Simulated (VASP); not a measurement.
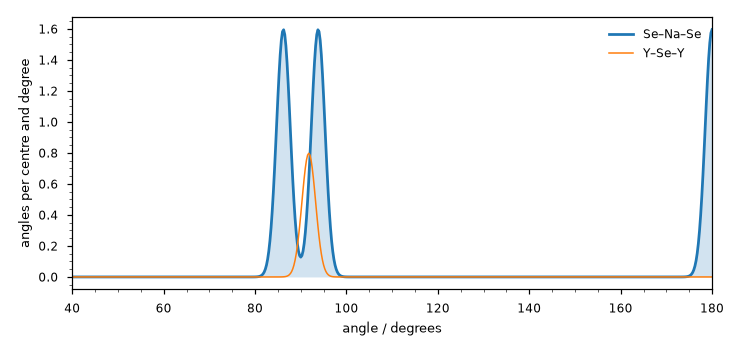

Bond-angle distributions computed from the structure of NaYSe₂; each angle is a Gaussian of σ = 1.5°. Bonds counted: Na–Se up to 3.49 Å, Se–Y up to 3.68 Å. Basis of the simulation: a cell listed in the Materials Project, as set up for an electronic-structure calculation.

Where do the angles cluster?

Answer. Se–Na–Se: 86° (6 per centre); 94° (6 per centre); 180° (3 per centre)
Y–Se–Y: 92° (3 per centre)

What coordination geometry do the angles point to, counting the bonds named above alone?

Answer. Na has 6 Se neighbours in an octahedral arrangement (distorted).

The structure has space group R-3m (No. 166); other forms of this composition would give other results.

The PBE single point behind this (4 atoms in its input) took 5.1 min of wall time on one MPI rank of AMD EPYC 9R45 (Zen 5). Launch command: `mpirun -np 1 vasp_std > vasp.out`. The host was shared with other jobs, which can slow a run.
